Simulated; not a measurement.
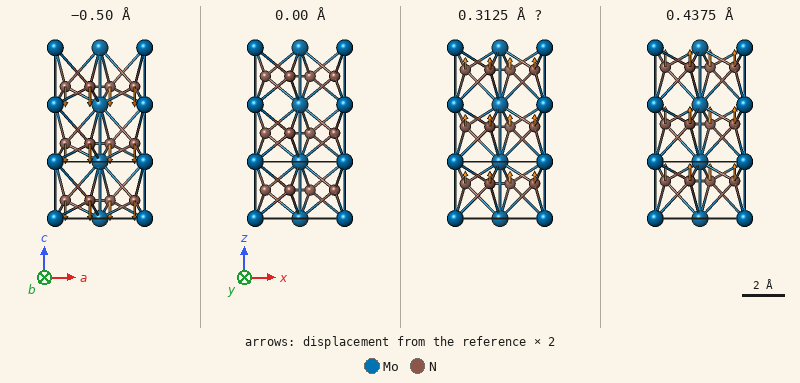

Solid MoN2 (P4/mbm): the whole N sublattice is shifted rigidly, along Cartesian [0 0 1], all else fixed. Style: ball-and-stick. Shown: the cell of the calculation, repeated 1 × 2 × 3 with one cell outlined, along the b axis. Orange arrows: displacements from the reference.

Computed with an electronic-structure code, DFT PBEsol, scalar-relativistic, plane waves, PAW. Settings: plane-wave cutoff 420 eV; k-point mesh 12 × 12 × 18; occupations gaussian; smearing width 0.15 eV; no spin polarisation. Energies (free energies at the smearing named) are counted from the relaxed crystal.

```
displacement (Å)  E − E(ref) (eV/cell)
         −0.5000                  2.37
         −0.2500                  0.45
          0.0000                  0.00
          0.1250                  0.09
          0.1875                  0.22
          0.3125                     ?
          0.3750                  1.20
          0.4375                  1.73
```

**Estimate the missing energy from the other rows, and compare with the calculation.**

A straight line between the two neighbours gives 0.87 eV/cell. A cubic through the four nearest rows (0.1250, 0.1875, 0.3750, 0.4375) gives, with Lagrange weights, (−0.2000)(0.09) + (0.5000)(0.22) + (1.0000)(1.20) + (−0.3000)(1.73) = 0.77 eV/cell. The calculation gives 0.77 eV/cell, so the cubic is right to the digits shown and the straight line 0.10 eV/cell too high, as the curve bends upwards here.

The whole profile:

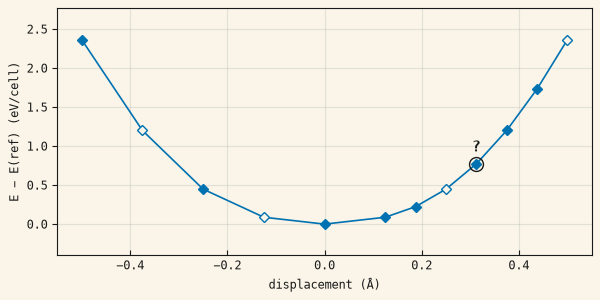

Time and hardware: 8 of the runs behind this (PBEsol single point; inputs of 6 atoms) took 30 to 60 s of wall time each (median 41 s), on one thread of Arm Neoverse V1. Launch command: `dft run input.yaml --threads 1 --pin off --max-ram 2560MiB --backend cpu --events-out ev --progress --plain --runs-dir out`. The hosts were shared, and the program was a development build.
